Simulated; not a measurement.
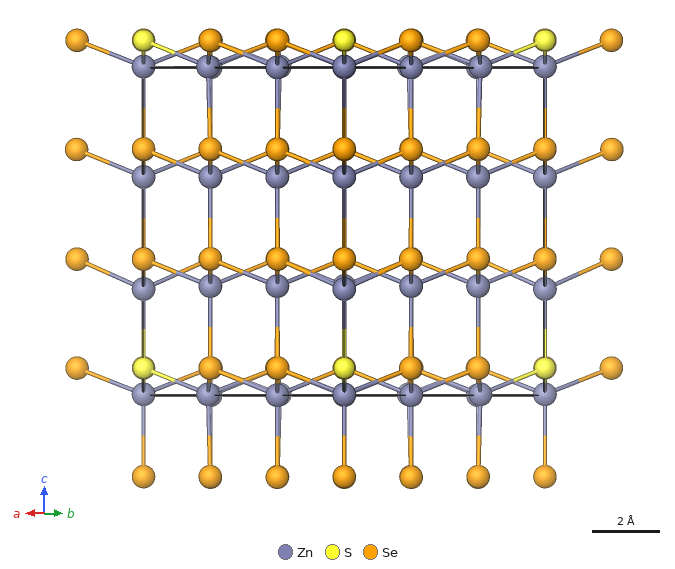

View along [110], drawn as a ball-and-stick model. One simulation cell is framed, with atoms on its boundary repeated. A few atoms beyond the faces are included.

The cell is given by a = 12.023 Å, b = 12.023 Å, c = 12.023 Å, α = 60.00°, β = 60.00°, γ = 60.00°.

The composition is Zn₂₇Se₂₆S.

**State the lattice type.**

Face-centred cubic.

**Give the coordination environment of Se.**

Each Se has four Zn in a tetrahedral arrangement at about 2.5 Å.

**What is the coordination of S?**

Four Zn in a tetrahedral arrangement at about 2.4 Å.

**What kind of network do the bonds form?**

The bonds build a three-dimensional framework.

The cell started as a structure as deposited in the Crystallography Open Database, repeated into a supercell with a point defect put in. The atoms were relaxed in a fixed cell with DFT, PBE, plane-wave PAW, scalar-relativistic, frozen cores.

The run behind this (54 atoms in its input) needed 3 min of wall time on 4 threads of Intel Xeon 6975P-C (Granite Rapids), with a peak memory of 5.5 GiB. The host was shared with other jobs. The program was a development build.
